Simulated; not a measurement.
**A Fermi-surface study of ThSi$_{2}$ in space group P6/mmm**

The calculation's input:

```yaml
crystal:
  lattice:
    - [3.985, 0.0, 0.0]
    - [-1.9925, 3.45111123, 0.0]
    - [0.0, 0.0, 4.22]
  atoms:
    - { symbol: Th, position: [0.0, 0.0, 0.0] }
    - { symbol: Si, position: [0.33333333, 0.66666667, 0.5] }
    - { symbol: Si, position: [0.66666667, 0.33333333, 0.5] }
basis:
  ecutwfc: 420
kpoints:
  mp_grid: { grid: [12, 12, 10] }
hamiltonian:
  xc: pbe
  pseudopotentials: { kind: paw }
scf:
  occupations: { method: gaussian, width: 0.05 }
output:
  forces: true
  eigenvalues: true
  eigenstates:
    nscf_kmesh: { grid: [30, 30, 24] }
    top_band: c6
    de_dk: true
    localisation: true
  stress: true
checkpoint:
  write: ck
  compress: false
  write_wavefunctions: false
  write_every: 100000
```

Launched as:

```sh
dft run input.yaml --threads 1 --pin off --max-ram 3072MiB --backend cpu --events-out ev --progress --plain --runs-dir out
```

The calculation used DFT PBE, scalar-relativistic, plane waves, PAW; levels and slopes on a dense k mesh at the converged density. No spin polarisation. The levels come from a k mesh of 30×30×24 points. The geometry was not relaxed (residual pressure 7 GPa).

### 1. The sheets

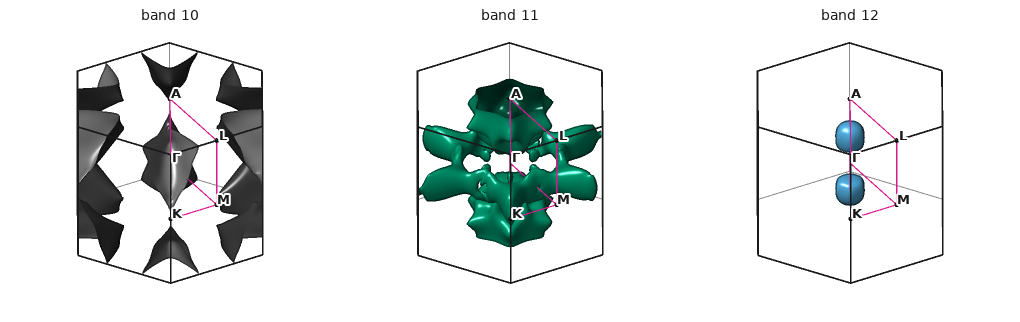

Fermi surface of this crystal. Each panel holds one band. The brighter face of a sheet looks towards empty states.

Summarise the topology of this Fermi surface.

Answer. Three bands cross the Fermi level; this is a three-dimensional metal.

Band 10: two hole pockets centred at H (each 6.6 % of the zone).
Band 11: one electron pocket in a ring or shell around A (8.0 % of the zone), one electron pocket in a ring or shell around Γ (4.5 % of the zone) and specks under 0.04 % of the zone, which the mesh doesn't resolve and which may come from the interpolation.
Band 12: two electron pockets on the Γ–A line (each 0.37 % of the zone).
A pocket cut by a face of the zone is counted once with the part on the opposite face.
The shape of the surface of band 10 and band 11 changes its kind within 0.06 eV of this level, so small parts may appear, vanish, join or separate.

### 2. Speeds

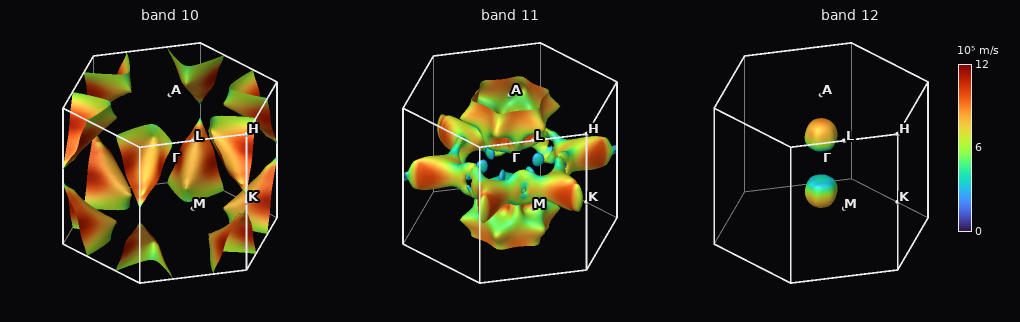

Fermi surface of this crystal, coloured by the Fermi speed.

How fast are the electrons on each sheet?

Answer. Band 10: 5.7 to 11 × 10⁵ m/s over most of the sheet, 8.0 × 10⁵ m/s on average over states. Band 11: 3.7 to 9.8 × 10⁵ m/s over most of the sheet, 6.2 × 10⁵ m/s on average over states. Band 12: 3.0 to 8.5 × 10⁵ m/s over most of the sheet, 5.8 × 10⁵ m/s on average over states.

Which of these bands adds most to the density of states at the Fermi level?

Answer. Band 11, with 0.88 of 1.4 states/eV per cell.

### 3. Cuts and bands

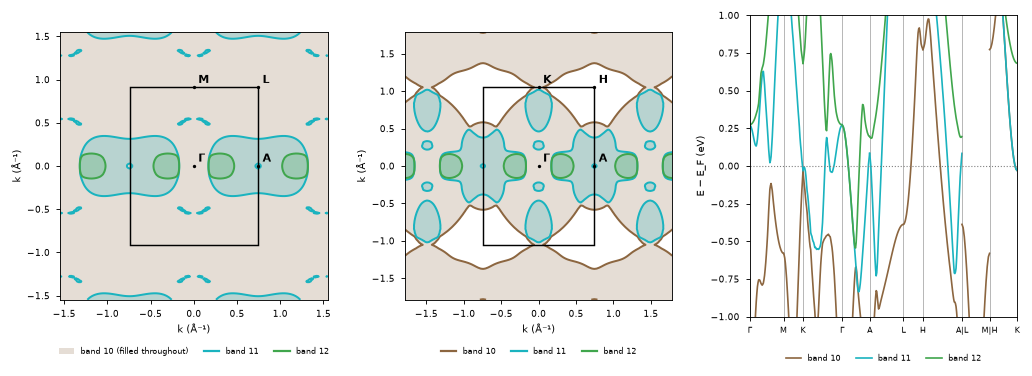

This crystal: cuts through the Fermi surface in the plane through Γ, A and M and the plane through Γ, A and K, filled states shaded, and the bands that cross the Fermi level.

Give each band's level at the labelled points, in eV from the Fermi level.

Answer.
```csv
band,Γ,A,K,H,M,L
band 10,below,below,−0.03,+0.77,−0.58,−0.39
band 11,+0.27,+0.08,−0.03,above,above,above
band 12,+0.27,+0.20,+0.68,above,above,above
```

Negative values are filled states; "above" and "below" lie outside the plotted window.

### 4. Weight on the atoms

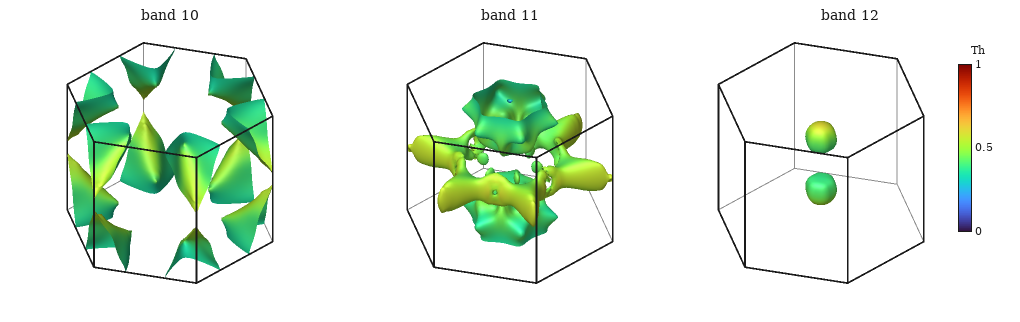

Fermi surface of this crystal, coloured by the weight of the states on Th (Voronoi cells).

On which elements do the states at the Fermi level lie?

Answer. Band 10: Si (58 %) and Th (42 %). Band 11: Si (54 %) and Th (46 %). Band 12: Si (56 %) and Th (44 %).

Spin-orbit coupling is left out; with Th it can split, shift or remove sheets. Necks and pockets thinner than about two mesh steps aren't resolved, so separate pockets may in truth be joined.

Time for the whole run: 52 s on 1 thread of Arm Neoverse V2, on a shared host, peak memory 0.75 GiB.
